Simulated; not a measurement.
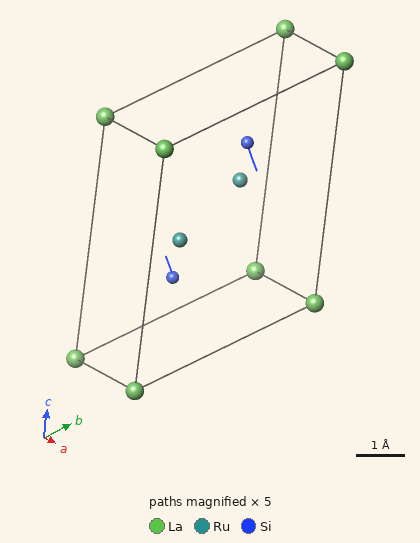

Molecular dynamics of a 5-atom cell of LaSi$_{2}$Ru$_{2}$ (set up in I4/mmm), 20 fs long. Lines trace each atom's path, in the colour of its element; spheres stand at the starting positions. The excursions are magnified 5 times. Seen slightly off an axis in the simulation cell.

Theory: DFT, PAW plane waves, PBE. Set-up: plane-wave cutoff 420 eV; k-point mesh 4 × 4 × 3; Fermi-Dirac smearing 0.1 eV; Nosé-Hoover thermostat (NVT); set temperature 100 K; time step 1 fs.

Input file:
```yaml
crystal:
  lattice:
    - [0.0, 4.272675, -2.1e-07]
    - [4.272675, 0.0, -2.1e-07]
    - [2.13633725, 2.13633725, -5.03788021]
  atoms:
    - { symbol: La, position: [0.0, 0.0, 0.0] }
    - { symbol: Ru, position: [0.75, 0.25, 0.5] }
    - { symbol: Ru, position: [0.25, 0.75, 0.5] }
    - { symbol: Si, position: [0.375, 0.375, 0.25] }
    - { symbol: Si, position: [0.625, 0.625, 0.75] }
kpoints:
  mp_grid: { grid: [4, 4, 3] }
magnetization:
  spin_polarized: false
scf:
  occupations: { method: fermi_dirac, width: 0.1 }
hamiltonian:
  pseudopotentials: { kind: paw }
  xc: pbe
basis:
  ecutwfc: 420
md:
  timestep: 1.0
  n_steps: 20
  ensemble: nvt_nose_hoover
  temperature: 100.0
  initial_velocities: maxwell_boltzmann
  seed: 555288
```

Run as
```bash
dft run input.yaml --threads 2 --pin off --max-ram 2560MiB --backend cpu --events-out ev --progress --plain --runs-dir out
```

### Describe the motion.

Root-mean-square distances from the starting positions over the second half, with the common drift of all atoms taken out: Si 0.09 Å, Ru 0.02 Å, La 0.01 Å. The run lasts only 20 fs, too short to tell vibration from diffusion. The mean temperature in the second half is 393 K (standard deviation 50 K). That is above the set 100 K, because the structure releases potential energy faster than the thermostat removes it. The potential energy is still drifting at the end, so the run hasn't reached equilibrium. The potential energy in the second half lies on average 31.2 meV per atom below the first frame. The conserved quantity stays between −0.035 and 0 meV per atom of its start. A straight-line fit has a slope that amounts to −0.038 meV per atom over 20 fs (0.1 % of the mean kinetic energy), and the ripple about it is under 0.1 % of the kinetic energy's fluctuation. With a drift under 2 % and a ripple under 7 %, the integration is accurate.

Run time: the run behind this (5 atoms in its input) took 38 s of wall time on 2 threads of Intel Xeon Platinum 8488C (Sapphire Rapids), with a peak memory of 0.48 GiB. The host was shared with other jobs. The program was a development build.
